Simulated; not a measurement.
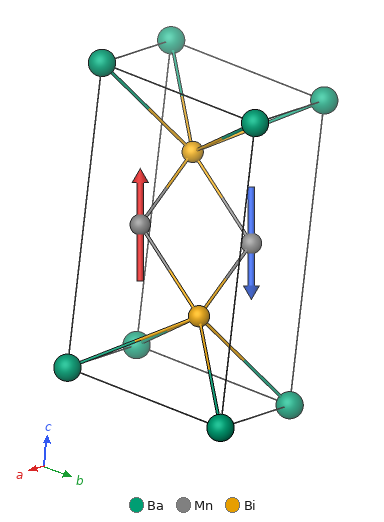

A ball-and-stick rendering, viewed slightly off an axis. The edges of the cell (the run's own, in a reduced setting) are marked. Arrows are the site magnetic moments above 0.25 μB; longer means larger, and red and blue are up and down (without spin-orbit coupling the axis itself is arbitrary).

This is the state reached for BaMn2Bi2. The calculation used DFT PBE, scalar-relativistic, plane waves, PAW, with plane-wave cutoff 420 eV, k-points about 0.17 Å⁻¹ apart, Gaussian smearing of 0.01 eV, collinear spins.

### Read the magnetic state from the picture.

Antiferromagnetic (within this cell). Site moments: 1 Mn +3.9 μB and 1 Mn −3.9 μB. The net spin moment of the whole cell is 0.0 μB.

Provenance: a structure listed in the Materials Project. Earlier steps of the study may have refined or changed the cell and positions. A calculation with the program used it as input.

Run time: the run behind this (5 atoms in its input, 3 SCF iterations) took 12 min (wall time) on 2 threads of Arm Neoverse V1, with a peak memory of 2.7 GiB. The host was shared, and the program was a development build.
